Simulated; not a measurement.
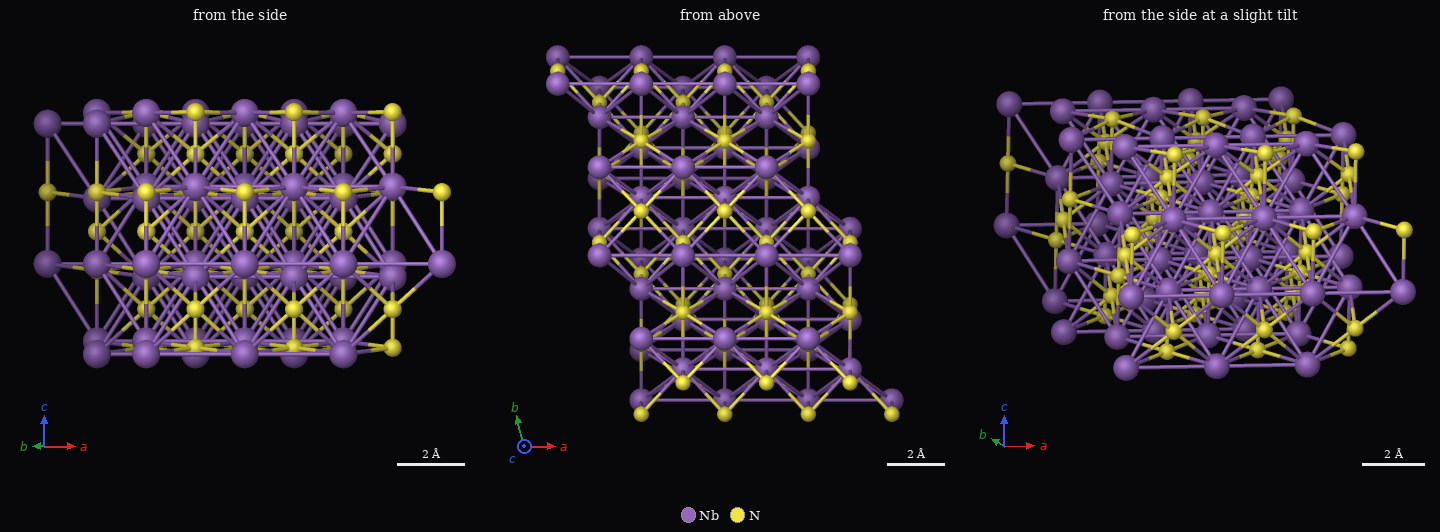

A ball-and-stick picture of a periodic slab, seen from the side, from above and from the side at a slight tilt. The surface normal points up in side views; the vacuum is left out. 3×2 cells are drawn in the plane, with atoms at the edges repeated.

The cell holds 8 Nb, 7 N. The slab was cut from bulk NbN (P6_3/mmc).

### What is the thickness of the slab?

About 7 Å from the lowest to the highest atom.

### Write the layer sequence, upper face first.

Seven planes: Nb2N / N / Nb2N / N / Nb2N / N / Nb2N.

### What is the orientation of the surface?

(1 0 1).

The cell started as a structure based on an entry of the Crystallography Open Database, from which, or from its relaxed cell, a slab was cut. The atoms were relaxed in a fixed cell with the program, DFT PBEsol, scalar-relativistic, plane waves, PAW, but for seven held in place.

Some atoms or directions were held in place while the rest relaxed, and force components of up to 1.9 eV/Å remain.

Cost: a run of the PBEsol relaxation behind this (15 atoms in its input) took 3 min (wall time) on 2 threads of Intel Xeon Platinum 8488C (Sapphire Rapids), with a peak memory of 1.2 GiB. The host was shared, so the time is rough. The program was a development build.
